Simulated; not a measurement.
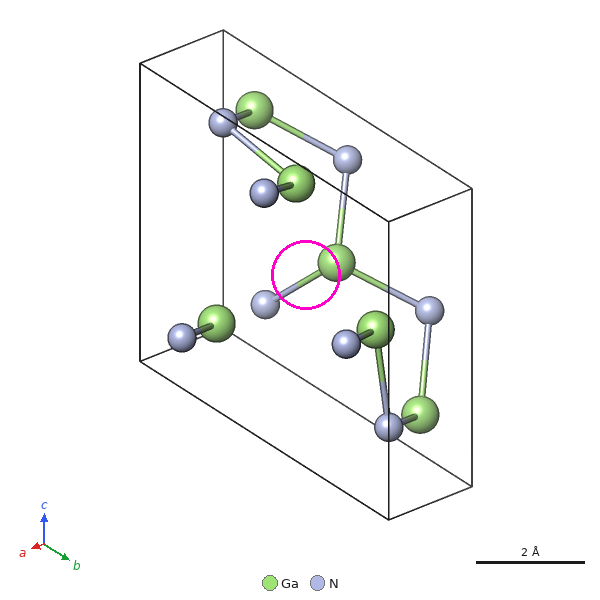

View slightly off an axis, drawn as a ball-and-stick model. Lines trace the edges of the supercell. The host is GaN, in a cell of 12 sites, and the cell is neutral. A ring marks the defect's site.

Identify the point defect.

Answer. A nitrogen vacancy. Around the empty site lie four Ga at about 1.9 Å.

Run with DFT PBE, scalar-relativistic, plane waves, PAW and these settings: a cutoff energy of 420 eV, k-mesh 3×3×3, Gaussian smearing of 0.01 eV, collinear spins.

Does a spin moment come with the defect?

Answer. Yes, a net moment of 0.5 μB per cell in this solution, though bands are partly filled on the k-mesh, so it needn't be a moment of the defect.

The atoms were relaxed in the host's cell with the program, DFT PBE, scalar-relativistic, plane waves, PAW.

The PBE relaxation behind this (11 atoms in its input) needed 35 s of wall time on 4 threads of Intel Xeon at 2.7 GHz, with a peak memory of 0.58 GiB. The machine was shared, so the time is rough. The program was a development build.
